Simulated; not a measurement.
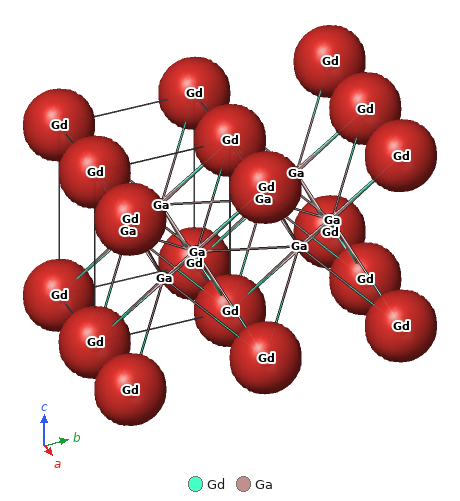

Figure. GdGa2. Isosurfaces of the spin density at +0.3 (red) and −0.3 e/Å³ (blue), seen slightly off an axis. Sticks mark near contacts.

Space group P6/mmm; spin-polarised.

Level of theory: DFT, PBE, PAW with the program's default frozen-core files, scalar-relativistic.

In a PAW calculation such maps are meaningful between the atoms, not at the nuclei.

Q: Which atoms carry the moments, and with what signs?

A: The spin density sits on Gd: +7.0 μB in one cell of 3 atoms: parallel moments, as they must be, since the calculation's own cell holds one magnetic site. The cell of the calculation (3 atoms) carries 7.1 μB of net spin moment. Only one sign reaches the isovalue.

The run behind this (3 atoms in its input) took 7.2 s of wall time on 2 threads of Arm Neoverse V1, with a peak memory of 0.44 GiB. The host was shared, so the time is rough. The program was a development build.
